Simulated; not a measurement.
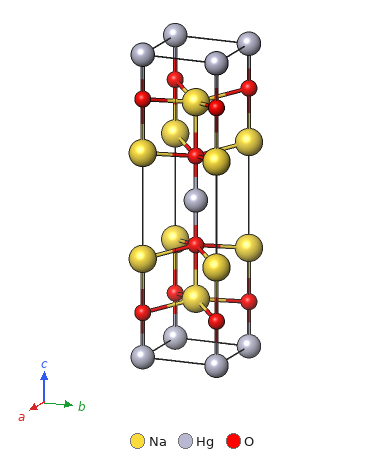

A ball-and-stick rendering, viewed slightly off an axis. The conventional unit cell is outlined; an atom on or near a face, edge or corner is repeated at each equivalent position.

The lattice constants are a = 3.71 Å, b = 3.71 Å, c = 14.46 Å, α = 90.00°, β = 90.00°, γ = 90.00°.

A stick is drawn for Hg–O up to 2.57 Å, Na–O up to 3.02 Å (cut-off distances).

Determine the stoichiometry.

Answer. Na2HgO2. The cell holds 4 Na, 2 Hg, 4 O, counting shared atoms by their share.

What does the coordination shell of Na look like?

Answer. Five O in a distorted square pyramidal arrangement at about 2.6 to 2.7 Å.

How far does the bonding extend?

Answer. With all bonds counted the structure is a three-dimensional framework. Leaving out the bonds to Na, what remains is separate HgO2 groups.

The initial geometry was a structure as deposited in the Crystallography Open Database. Earlier steps of the study may have refined or changed the cell and positions. It was set up as input for a calculation with the program.

The run behind this (5 atoms in its input, 3 SCF iterations) lasted 14 s of wall time on one thread (processor not recorded). The command was `dft run input.yaml --threads 1 --pin off --max-ram 1331MiB --backend cpu --events-out ev --progress --plain --runs-dir out`. The program was a development build.
